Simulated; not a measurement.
Consider Ti$_{2}$Co.

Input file:

```
crystal:
  lattice:
    - [0.0, 3.4908822152, 3.4908822152]
    - [3.4908822152, 0.0, 3.4908822152]
    - [3.4908822152, 3.4908822152, 0.0]
  atoms:
    - { symbol: Ti, position: [0.125, 0.125, 0.125] }
    - { symbol: Ti, position: [0.625, 0.125, 0.125] }
    - { symbol: Ti, position: [0.125, 0.125, 0.625] }
    - { symbol: Ti, position: [0.125, 0.625, 0.125] }
    - { symbol: Co, position: [0.5, 0.5, 0.5], spin: 1.1 }
    - { symbol: Co, position: [0.75, 0.75, 0.75], spin: 1.1 }
basis:
  ecutwfc: 420
kpoints:
  mp_grid: { grid: [10, 10, 10] }
hamiltonian:
  xc: pbesol
scf:
  occupations: { method: gaussian, width: 0.2 }
output:
  forces: true
  stress: true
  eigenvalues: true
  populations: true
  write_density: true
  write_potential: true
  elf: true
  volumetric_format: npy
magnetization:
  spin_polarized: true
relax:
  adjacent_minimum: "off"
  f_tol: 0.001
  max_steps: 60
  cell: { stress_tol: 0.02, p_target: 5.0 }
```

Launched as:

```sh
dft run input.yaml --threads 2 --pin off --max-ram 6144MiB --backend cpu --events-out ev --progress --plain --runs-dir out
```

Below, planes, directions and counts refer to the conventional cell (a = 6.89 Å, b = 6.89 Å, c = 6.89 Å, α = 90.00°, β = 90.00°, γ = 90.00°).

The fields are those of the run's last geometry, not of the input's.

Space group Fd-3m; computed pressure about 5 GPa in this cell; spin-polarised.

These are results of DFT PBEsol, scalar-relativistic, plane waves, PAW, not measurements.

### Predict the valence pseudo-density, electron localisation function and spin density between the atoms.

Ti–Ti (2.44 Å): ρ at the midpoint is about 0.36 e/Å³; the ELF is about 0.15 at the midpoint (no shared electron pair shows on this line).
Ti–Co (2.86 Å): ρ is about 0.22 e/Å³ halfway; the ELF is about 0.30 at the midpoint.
The largest spin moments sit on Co: +0.8 μB (×8) in one cell of 24 atoms: parallel main moments (a ferromagnetic arrangement) in this solution. The cell of the calculation (6 atoms) carries 1.5 μB of net spin moment.

### Does the calculation give a band gap?

It is metallic or semimetallic at this level of theory: no gap opens.

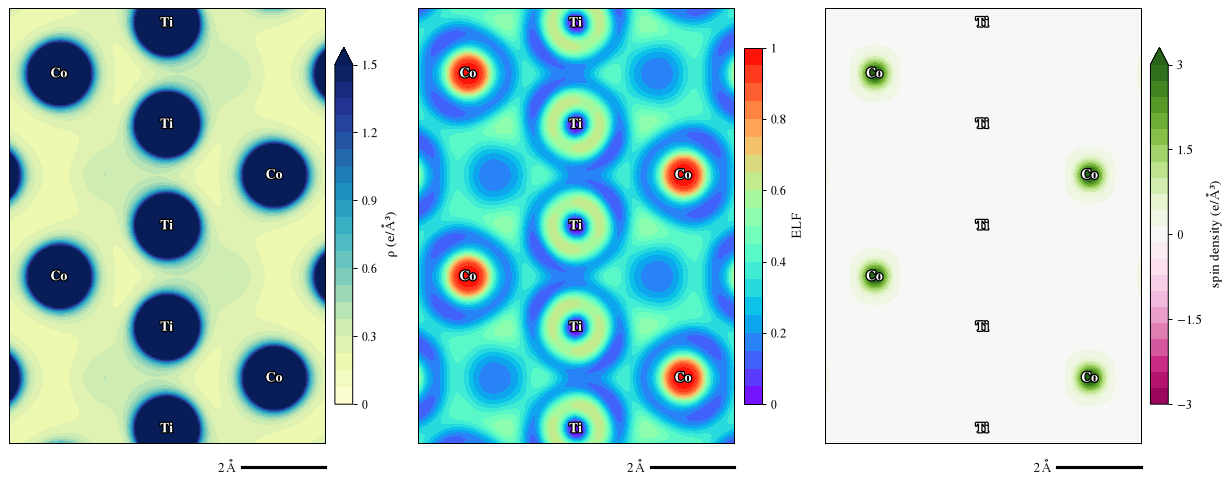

Computed valence pseudo-density, electron localisation function and spin density on the (101) plane of the conventional cell, in this order. 

Run time: a run of the PBEsol cell relaxation behind this (6 atoms in its input) needed 1.8 min of wall time on 2 threads of Arm Neoverse V2, with a peak memory of 0.62 GiB. The host was shared, so the time is rough. The program was a development build.
